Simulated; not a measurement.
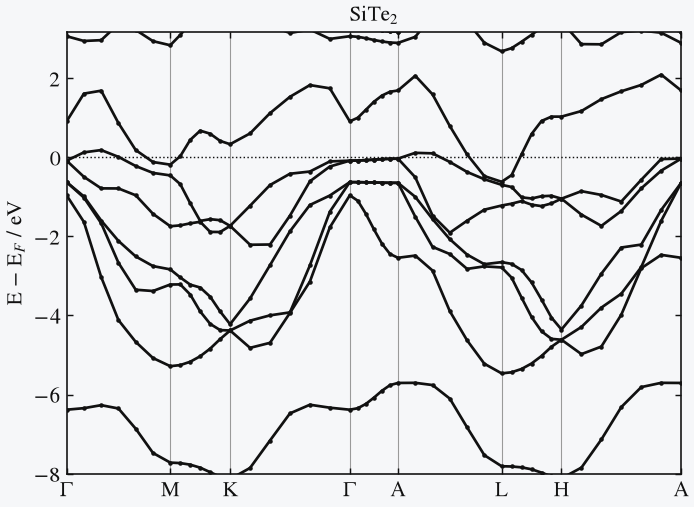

What does this figure show?

Band structure of CdI2-type SiTe2, space group P-3m1, 3 atoms in the cell (a = 3.800 Å, c = 7.079 Å (hexagonal axes)). PBEsol, PAW data sets made for the crystal, no spin polarisation, no spin-orbit coupling, 8×8×4 k mesh, Fermi-Dirac smearing of 0.05 eV. Energies are counted from the Fermi level. The path runs straight from each named point to the next. The path has few k points, so lines between them are rough.

A metal: bands cross the Fermi level along this path. The last band that the electron count would fill rises to 0.18 eV above the Fermi level between Γ and M, leaving holes there, and the next band dips to 0.62 eV below it at L, holding electrons: an overlap of 0.80 eV.

Spin-orbit coupling is left out, which matters for Te. The cell comes from a database of computed structures, and whether it is the stable form of this composition wasn't checked. Bands are joined in order of energy, so crossings between the computed points show as kinks or gaps.

The PBEsol band structure behind this (3 atoms in its input) took 5.9 s of wall time on 2 threads of Arm Neoverse V1, with a peak memory of 0.44 GiB. The host was shared, so the time is rough. The program was a development build.
